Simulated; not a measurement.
Consider this structure.

```xyz
20
Lattice="11.5936 0.0000 0.0000 0.0000 3.9978 0.0000 0.0000 0.0000 11.1606" Properties=species:S:1:pos:R:3 pbc="T T T"
Bi    0.2035    0.9994    3.6422
Bi   11.3901    2.9983    7.5184
Bi    5.5933    2.9983    9.2225
Bi    6.0003    0.9994    1.9381
Bi    1.8141    2.9983    0.3643
Bi    9.7795    0.9994   10.7963
Bi    3.9827    0.9994    5.9446
Bi    7.6109    2.9983    5.2160
S     5.2379    2.9983    4.1434
S     6.3557    0.9994    7.0172
S     0.5589    0.9994    9.7237
S    11.0347    2.9983    1.4369
S     1.4097    2.9983    4.9503
S    10.1838    0.9994    6.2103
S     4.3871    0.9994   10.5306
S     7.2065    2.9983    0.6300
S     8.2389    0.9994    3.4448
S     3.3547    2.9983    7.7158
S     9.1515    2.9983    9.0251
S     2.4421    0.9994    2.1355
```

Question: Work out the structure from the coordinates.

Answer: It has the composition Bi2S3. The atoms follow space group Pnma (No. 62); the Bravais lattice is primitive orthorhombic. The cell comprises 4 formula units: 8 Bi, 12 S. Bi takes two kinds of site: 4c with six S at 2.68 to 3.07 Å; 4c with five S in a distorted square pyramidal arrangement at 2.60 to 2.97 Å. S takes three kinds of site: 4c with five Bi in a distorted square pyramidal arrangement at 2.60 to 3.07 Å; 4c with three Bi in a trigonal pyramidal arrangement at 2.68 to 3.03 Å; 4c with three Bi in a trigonal pyramidal arrangement at 2.70 to 2.74 Å. The contacts within bonding distance build Bi2S3 layers parallel to (100).

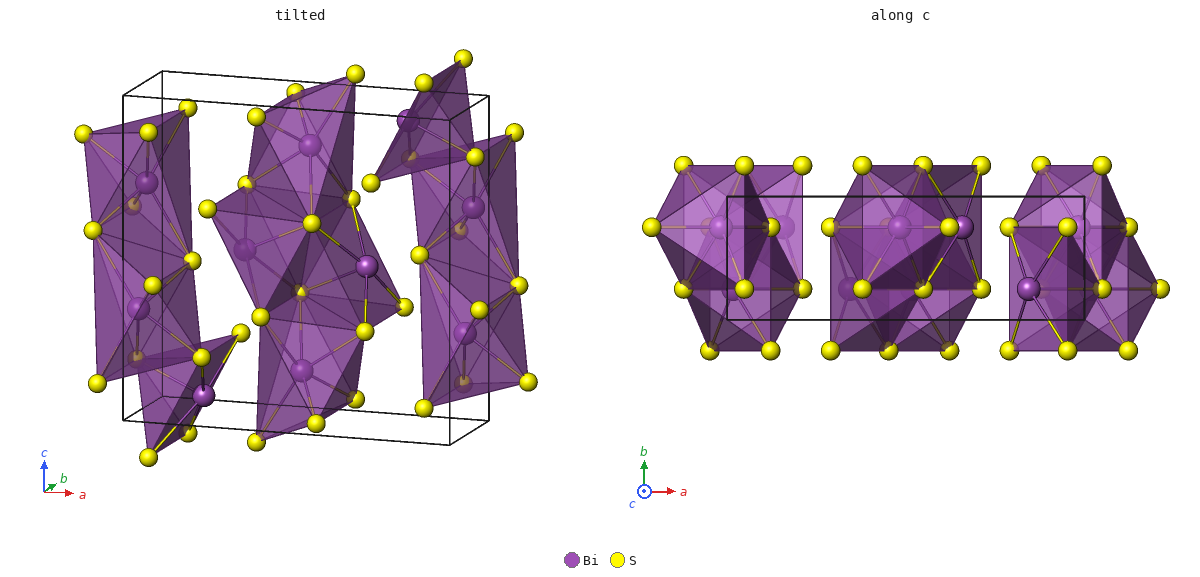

Polyhedral model, viewed slightly off an axis and along the c axis. The conventional unit cell is drawn as a box. Some atoms of the next cells are drawn as well.

The model was built from a structure listed in the Materials Project. Earlier steps of the study may have refined or changed the cell and positions. It was the input of a calculation with the program.

Time and hardware: the run behind this (20 atoms in its input) took 1.7 min on 2 threads of Intel Xeon at 2.5 GHz (Skylake/Cascade Lake), with a peak memory of 1.4 GiB. The command was `dft run input.yaml --threads 2 --pin off --max-ram 5120MiB --backend cpu --events-out ev --progress --plain --runs-dir out`. The host was shared with other jobs. The program was a development build.
